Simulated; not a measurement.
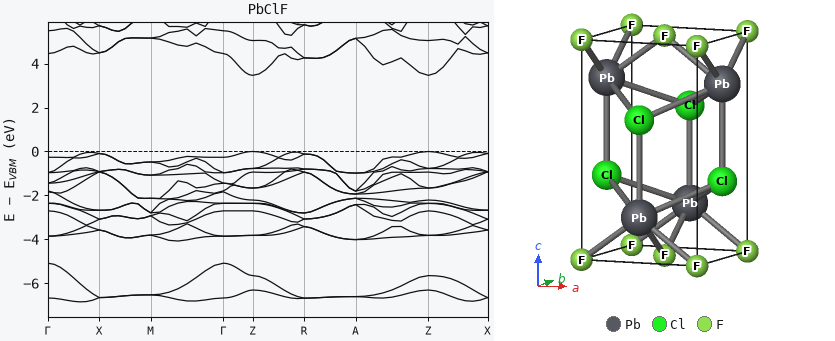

Band structure, beside the structure. Energies are counted from the top of the valence band. The path runs straight from each named point to the next.

Structure: PbClF, space group P4/nmm (No. 129), 6 atoms in the cell.

Computed with an electronic-structure code: DFT, PBE, all-electron PAW with datasets made for the crystal, scalar-relativistic, no spin polarisation, 5×5×3 k mesh, 260 eV cutoff, Fermi-Dirac smearing of 0.01 eV.

Is there a gap? Give its size, its kind and where the band edges lie.

The material is gapped. The gap along this path is 3.46 eV and direct: both edges lie at Z.

How many bands meet at the valence-band top?

The top valence level at Z is a single band, not degenerate (spin aside).

How much do the top valence band and the lowest conduction band disperse along the path?

The top valence band spans 1.0 eV and the lowest conduction band 1.7 eV.

What are the direct gaps at M, A and Γ?

The direct gaps are 5.64 eV at M, 6.13 eV at A and 4.72 eV at Γ.

Spin-orbit coupling is left out, which matters for Pb.

Cost: the run behind this (6 atoms in its input) took 13 s on 2 threads (processor not recorded). The program was a development build.
